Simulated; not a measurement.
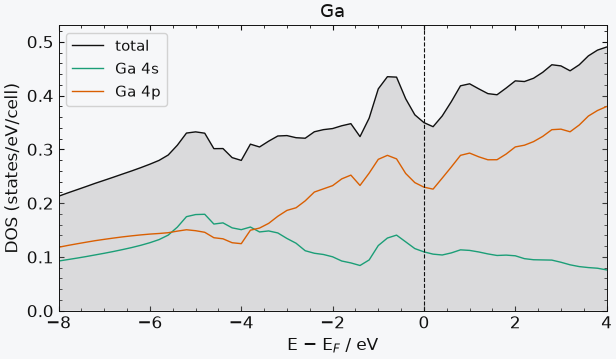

Density of states of Ga, space group I4/mmm (No. 139), 1 atom in the cell. Method: DFT, PBE, PAW with the program's default frozen-core files, scalar-relativistic, no spin polarisation, 16×16×16 k mesh, 420 eV cutoff. Energies are counted from the Fermi level. The partial curves are projected on Löwdin-orthogonalised atomic shells.

It is a metal. The density of states at the Fermi level is about 0.35 per eV and cell (mean within 0.25 eV). By projected weight, the states within 0.3 eV of the Fermi level are Ga 4p (70 %) and Ga 4s (30 %).

The run behind this needed 11 s of wall time on one thread of AMD EPYC 7B13 (Zen 3), with a peak memory of 0.46 GiB. The host was shared, so the time is rough. The program was a development build.
